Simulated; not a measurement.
System: interstitial (added H) in AlGaN₂.

Starting cell:
```yaml
crystal:
  lattice:
    - [3.16830, 0.00000, 0.00000]
    - [0.00000, 3.16830, 0.00000]
    - [0.00000, 0.00000, 4.46310]
  atoms:
    - { symbol: Al, position: [0.50000, 0.50000, 0.50000] }
    - { symbol: Ga, position: [0.00000, 0.00000, 0.00000] }
    - { symbol: N, position: [0.50000, 0.00000, 0.73830] }
    - { symbol: N, position: [0.00000, 0.50000, 0.26170] }
```

Calculation: charge states of a point defect in a periodic supercell, each relaxed, energies over the elements' standard states with the Fermi level at the host's valence band top, point-charge and potential alignment terms added, no band filling term, levels over that top; plane waves with PAW datasets; energies extrapolated to zero smearing. Level: PBE, allowed.

- host atoms in supercell: 32
- wave cutoff: 420 eV
- k mesh: 2×2×2
- occupations: Gaussian
- smearing width: 0.01 eV
- k shift: (0.5, 0.5, 0.5) (mesh steps)
- start displacement: 0.06 Å
- defect kind: interstitial
- removed element: none
- added element: H
- defect place: (0, 0.5, 0.75) (fraction of the host cell vector)
- host gap: 2.645 eV
- static dielectric xx yy zz: (9.62, 9.62, 9.67)

Describe the result: the formation energy of each charge state against the Fermi level.

The stable charge changes at 2.08 eV (+1/−1) above the valence band top. Of the charges run, the lowest is +1 at the valence band top, +1 at mid-gap and −1 at the conduction band bottom, 2.65 eV higher. Charge 0 is never the lowest although its neighbours on both sides are, a negative-U behaviour. With the Fermi level at mid-gap the formation energy is 1.2 eV against the elements' standard states.

| charge | formation energy with the Fermi level at the valence band top (eV) |
| --- | --- |
| +1 | −0.13 |
| 0 | 2.82 |
| −1 | 4.02 |

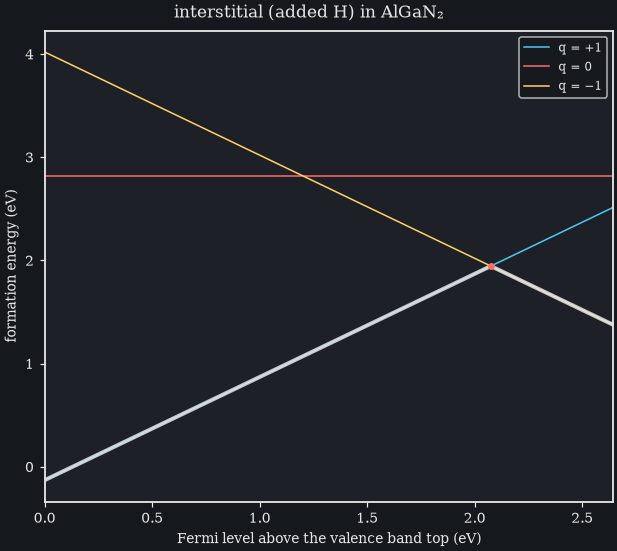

The thick line follows the lowest charge state; the axis spans the host's computed gap.

Limits of the calculation: charged cell in a neutralising background; coarse k mesh; potential alignment in doubt; random start near the defect, other minima possible; small supercell.

Wall times: PBE single point (32 atoms), 12 s on 4 threads of Arm Neoverse N1; PBE relaxation (3 runs, 33 atoms), 50 s to 3 min each on 4 threads of Intel Xeon at 2.7 GHz. Launch command of the longest: `dft run input.yaml --threads 4 --pin off --max-ram 10240MiB --backend cpu --events-out ev --progress --plain --runs-dir out`. The times give a sense of scale, and aren't a controlled comparison. The machines were shared, and the program was a development build.
